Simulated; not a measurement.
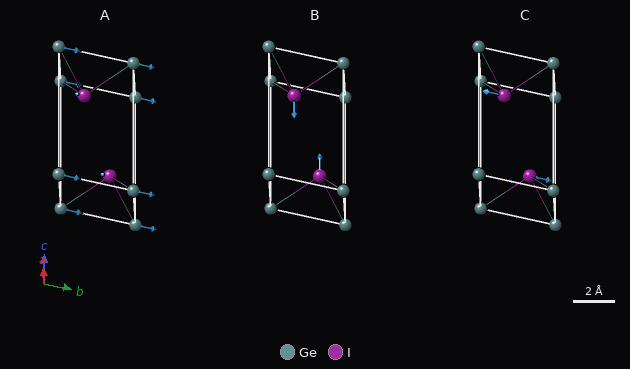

Modes of a crystal of GeI2, space group P-3m1 (No. 164), at the zone centre (one member of each degenerate set). Displacements are drawn as blue arrows; their common scale and sign are arbitrary. Style: ball-and-stick. Shown: the cell of the calculation, from a free direction.

Computed with DFT PBEsol, scalar-relativistic, plane waves, PAW.

Frequencies are those without the non-analytic (LO–TO) term.

> Which are infrared-active and which Raman-active?

A is E_u, infrared-active by symmetry (80 cm⁻¹). B is A₁g, Raman-active by symmetry (100 cm⁻¹). C is E_g, Raman-active by symmetry (86 cm⁻¹). The crystal has a centre of inversion, so no mode is both.

The PBEsol phonon run behind this needed 17 s on 2 threads of Arm Neoverse V2, with a peak memory of 0.43 GiB. The host was shared, and the program was a development build.
